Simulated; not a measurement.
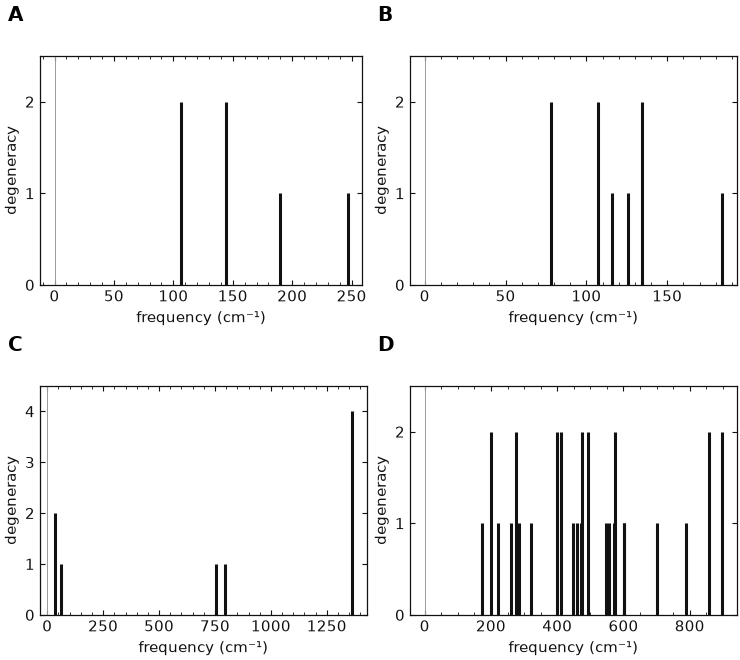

Each panel shows the zone-centre optical phonon frequencies (the three acoustic modes are left out) for one of these solids: BN, P6_3/mmc (No. 194), 9.5 Å³/atom; Li₄HN, I4_1/a (No. 88), 9.5 Å³/atom; TePd, P6_3/mmc (No. 194), 21.0 Å³/atom; ZrSe₂, P-3m1 (No. 164), 24.6 Å³/atom.

Computed with an electronic-structure code: harmonic phonon frequencies at the zone centre with atoms at rest in the given cell, without the long-range term of polar modes, the three translations left out, imaginary frequencies are negative; plane waves with PAW datasets, Γ-centred k mesh. Level: PBEsol, no spin polarisation.

> Match the panels to the solids.

A is ZrSe₂ (modes from 106.6 to 246.6 cm⁻¹); B is TePd (modes from 78.4 to 183.8 cm⁻¹); C is BN (modes from 33.4 to 1362.0 cm⁻¹); D is Li₄HN (modes from 174.0 to 896.8 cm⁻¹).

For TePd, limits of the calculation: metal sensitive to the k mesh.

For ZrSe₂, limits of the calculation: a crossing between the sampled k points may be missed.

Run times: 4 timed runs behind this (PBEsol phonon) took 3.5 to 8 min of wall time each, on 1 to 4 threads of Arm Neoverse V2. The hosts were shared, so the times are rough. The program was a development build.
